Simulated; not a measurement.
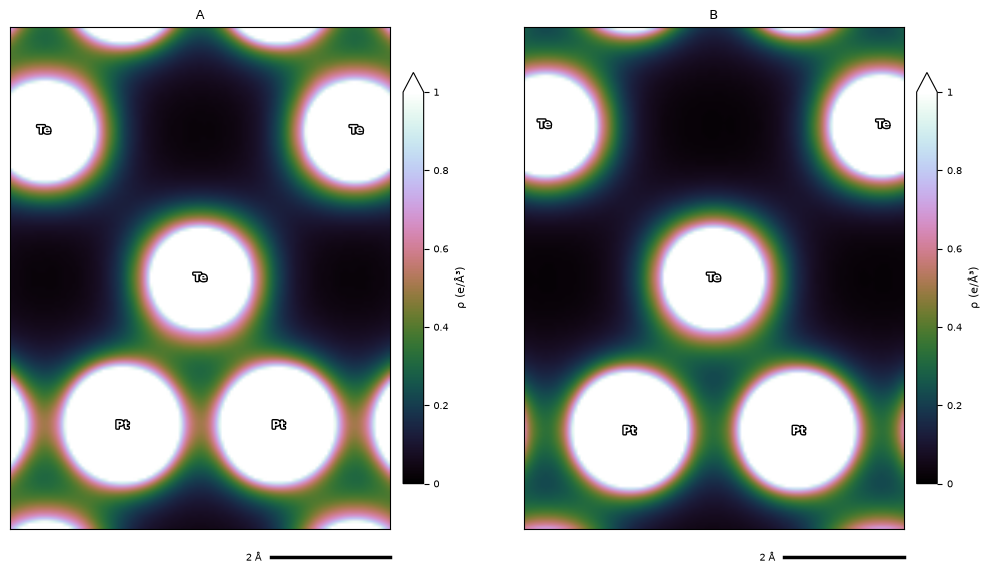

TePt. The valence charge density (pseudo) of two cells that differ in size and shape, on the (110) plane of each (indices in the axes of the calculation cell), at one length scale and on one colour scale; one has 20.7 and the other 24.2 Å³ an atom.

Space group P6₃/mmc.

Theory: DFT PBEsol, scalar-relativistic, plane waves, PAW.

In a PAW calculation such maps are meaningful between the atoms, not at the nuclei.

The larger cell:

```cif
data_structure
_symmetry_space_group_name_H-M 'P 1'
_symmetry_Int_Tables_number 1
_cell_length_a 4.4399
_cell_length_b 4.4399
_cell_length_c 5.6638
_cell_angle_alpha 90.000
_cell_angle_beta 90.000
_cell_angle_gamma 120.000
_cell_volume 96.69
loop_
_atom_site_label
_atom_site_type_symbol
_atom_site_fract_x
_atom_site_fract_y
_atom_site_fract_z
_atom_site_occupancy
Te1 Te 0.33333 0.66667 0.25000 1
Te2 Te 0.66667 0.33333 0.75000 1
Pt1 Pt 0.00000 0.00000 0.00000 1
Pt2 Pt 0.00000 0.00000 0.50000 1
```

The smaller cell: a = 4.275 Å, b = 4.275 Å, c = 5.228 Å, α = 90.00°, β = 90.00°, γ = 120.00°.

**Which panel shows the smaller cell, and what does the compression change?**

Panel A is the smaller cell, by 14 % in volume. From the larger cell to the smaller, Te–Pt goes from 2.93 to 2.79 Å, and the density at its midpoint from 0.32 to 0.39 e/Å³; the pressure goes from −12 to 6 GPa.

Run times: of two timed runs behind this (PBEsol single point; inputs of 4 atoms), the shorter took 45 s of wall time and the longer 54 s, on one thread of Arm Neoverse N1. Launch command: `dft run input.yaml --threads 1 --pin off --max-ram 2560MiB --backend cpu --events-out ev --progress --plain --runs-dir out`. The hosts were shared, and the program was a development build.
